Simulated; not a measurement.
```
CELL_PARAMETERS angstrom
5.57735 0.00000 0.00000
0.00000 5.57735 0.00000
0.00000 0.00000 5.57735
ATOMIC_POSITIONS crystal
Cu 0.75000 0.25000 0.25000
Cu 0.25000 0.75000 0.25000
Cu 0.25000 0.25000 0.75000
Cu 0.75000 0.75000 0.75000
Cu 0.25000 0.25000 0.25000
Cu 0.75000 0.75000 0.25000
Cu 0.75000 0.25000 0.75000
Cu 0.25000 0.75000 0.75000
S 0.00000 0.00000 0.00000
S 0.50000 0.50000 0.00000
S 0.50000 0.00000 0.50000
S 0.00000 0.50000 0.50000
```

Space group Fm-3m; a cell that goes back to a database of computed crystals (as listed there, or changed since), not necessarily the ambient phase; computed without spin polarisation.

Computed with DFT PBE, scalar-relativistic, plane waves, PAW.

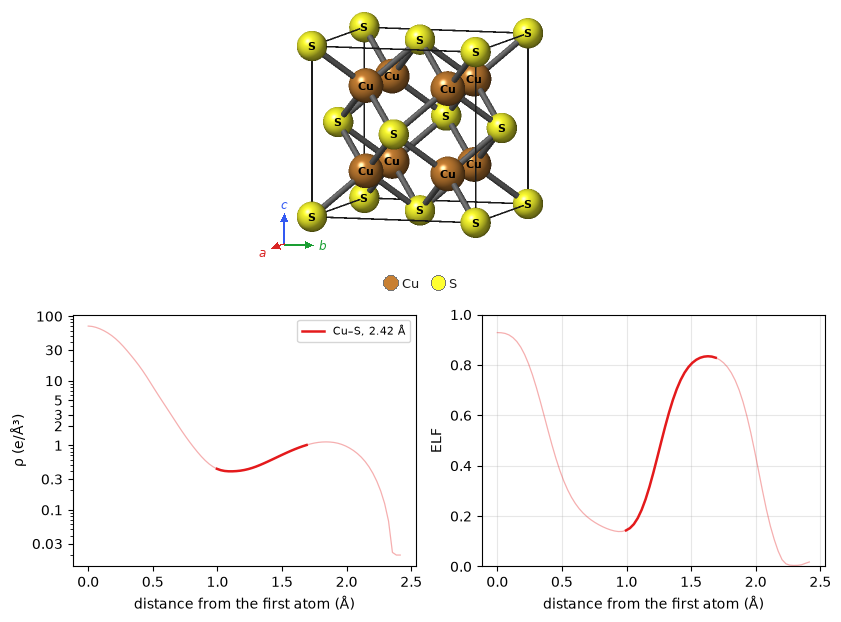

Cu$_{2}$S. Valence electron density and electron localisation function along straight lines between neighbouring atoms. Thin, pale parts lie inside the atomic spheres. The structure is drawn too.

In a PAW calculation such maps are meaningful between the atoms, not at the nuclei.

> What can be read from the curves?

Cu–S (2.42 Å): the density is about 0.41 e/Å³ at the midpoint; the ELF peaks at about 0.85 in the valence shell of S, 0.8 Å from its nucleus, and is about 0.35 at the midpoint.

Time and hardware: the PBE cell relaxation behind this (3 atoms in its input) took 16 s of wall time on 2 threads of Arm Neoverse V1, with a peak memory of 0.4 GiB. The command was `dft run input.yaml --threads 2 --pin off --max-ram 5120MiB --backend cpu --events-out ev --progress --plain --runs-dir out`. The host was shared, and the program was a development build.
